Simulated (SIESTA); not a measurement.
## Energy of CaO along an even scaling of the cell

System: CaO (2 atoms in the cell).
Method: Kohn-Sham DFT of a periodic cell, PBEsol, PseudoDojo 0.4 standard, converted to PSML, no spin polarisation (SIESTA 5.4.2).

The 7 runs differ only in the geometry, by an even scaling of the cell at fixed fractional positions. The structure derives from a Materials Project entry.

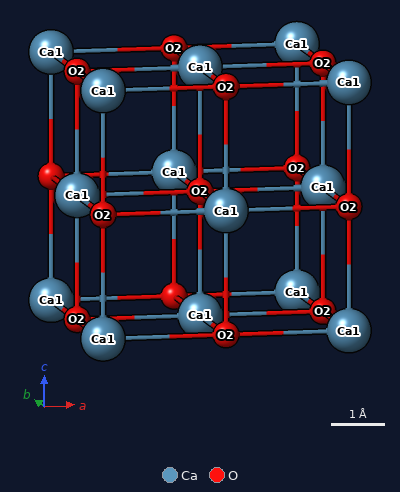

Figure 1. The structure of run 4 (ball-and-stick view of the cell 4 times as large as that of the calculation, set on its symmetry axes, seen slightly off an axis; atoms are numbered from 1 in the order of the input). An atom can appear more than once, as a periodic image.

### Input of run 4
```
SystemName                      CaO
SystemLabel                     CaO
NumberOfSpecies                 2
NumberOfAtoms                   2
%block ChemicalSpeciesLabel
  1  20 Ca
  2   8 O
%endblock ChemicalSpeciesLabel

LatticeConstant                 1.0 Ang
%block LatticeVectors
     0.0000000000     2.4035556960     2.4035556960
     2.4035556960     0.0000000000     2.4035556960
     2.4035556960     2.4035556960     0.0000000000
%endblock LatticeVectors
AtomicCoordinatesFormat         Fractional
%block AtomicCoordinatesAndAtomicSpecies
     0.0000000000     0.0000000000     0.0000000000  1  Ca
     0.5000000000     0.5000000000     0.5000000000  2  O
%endblock AtomicCoordinatesAndAtomicSpecies

%block kgrid.MonkhorstPack
   10   0   0  0.0
    0  10   0  0.0
    0   0  10  0.0
%endblock kgrid.MonkhorstPack
XC.Functional                   GGA
XC.Authors                      PBEsol
PAO.BasisSize                   DZP
PAO.EnergyShift                 0.003 Ry
Mesh.Cutoff                     800 Ry
OccupationFunction              FD
ElectronicTemperature           0.05 eV
MaxSCFIterations                120
SCF.MustConverge                false
SCF.Mixer.Method                Pulay
SCF.Mixer.Weight                0.25
SCF.Mixer.History               8
SCF.DM.Tolerance                5.0e-05
SCF.H.Tolerance                 1.0e-03 eV
WriteForces                     true
Charge.Mulliken                 end
Charge.Hirshfeld                end
Charge.Voronoi                  end
SaveRho                         true
SaveElectrostaticPotential      true
%block PAO.Basis
  Ca 5
  n=3 0 2
    3.547 0.000
  n=4 0 2
    9.500 0.000
  n=3 1 2
    4.089 0.000
  n=4 1 1
    9.500
  n=3 2 1
    7.000
%endblock PAO.Basis
```

Command:
```bash
siesta < CaO.fdf > CaO.out 2>&1
```

Lattice vectors (Å) and fractional positions of run 4:
```
   0.000000    2.403556    2.403556
   2.403556    0.000000    2.403556
   2.403556    2.403556    0.000000
Ca  0.000000  0.000000  0.000000
O   0.500000  0.500000  0.500000
```

Run 6 has the same physical settings and fractional positions; its lattice vectors (Å) are:
```
   0.000000    2.435185    2.435185
   2.435185    0.000000    2.435185
   2.435185    2.435185    0.000000
```

### Results, with one run withheld

```tsv
run	volume per atom (Å³)	free energy per atom, from the lowest run given (meV)	pressure (GPa)	gap on the mesh (eV)
1	13.052	8.84	5.34	3.50
2	13.330	2.12	2.53	3.52
3	13.608	0.00	−0.05	3.53
4	13.886	2.11	−2.32	3.55
5	14.163	7.95	−4.40	3.56
6	14.441	?	?	?
7	14.719	29.48	−7.91	3.57
```

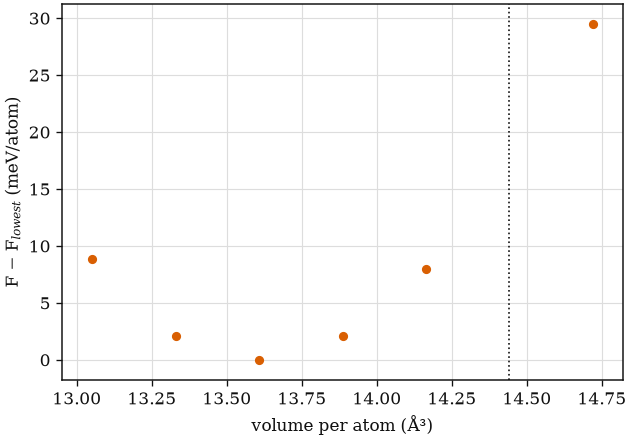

Figure 2. Free energy per atom of the runs given; the dotted line marks run 6.

What should run 6 give?

A cubic polynomial in V^(−2/3) (the Birch–Murnaghan form), fitted to the 6 runs given, misses them by at most 0.02 meV per atom. With x = V^(−2/3) − 0.17402 Å⁻², it reads F = 0.80243 − 1073.8 x + 3.656e+05 x² + 1.6628e+05 x³ (meV per atom). At run 6 it gives 17.19 meV per atom, and the run itself gives 17.23. The slope of the fit gives a pressure −dF/dV of −6.24 GPa there, and the run prints −6.26 GPa. The fit has its minimum at 13.603 Å³ per atom, where V d²F/dV² gives 118 GPa: the bulk modulus at this level, since symmetry fixes the shape and the positions. The gap on the mesh goes, without turning, from 3.50 eV in run 1 to 3.57 eV in run 7; run 6 has 3.57 eV. These are gaps of this functional on this mesh, which can miss the band edges; they aren't the measured gap.

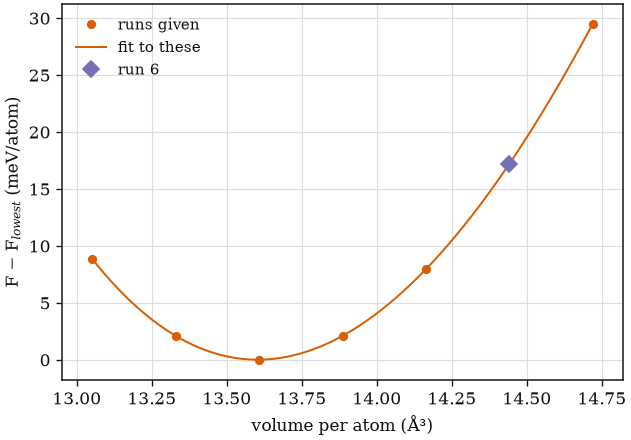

Figure 3. The fit and the withheld run.

### Some lines of the output (run 6)
```
[...]
outcell: Cell volume (Ang**3)        :     28.8819
stepf: Fermi-Dirac step function
siesta: Etot    =     -1501.191532
siesta: FreeEng =     -1501.191532
        iscf     Eharris(eV)        E_KS(eV)     FreeEng(eV)     dDmax    Ef(eV) dHmax(eV)
siesta: E_KS(eV) =            -1503.6843
siesta: E_KS - E_eggbox =     -1503.6843
siesta: Etot    =     -1503.684294
siesta: FreeEng =     -1503.684294
siesta:         Fermi =      -7.722257
siesta: Cell volume =         28.881910 Ang**3
    Orbital volume contribution        =           2.234252 eV
```

Notes: Points of doubt noted for this run: mulliken charges of long orbitals. With a small basis of atomic orbitals these values can differ much from converged plane-wave results.

Timing: 7 timed runs behind this (PBEsol single point; inputs of 2 atoms) needed 57 to 73 s of wall time each (median 61 s), on one thread of Intel Xeon Platinum 8375C (Ice Lake). Launch command of the longest: `siesta CaO.fdf > CaO.out 2>&1`. The hosts were shared, so the times are rough.
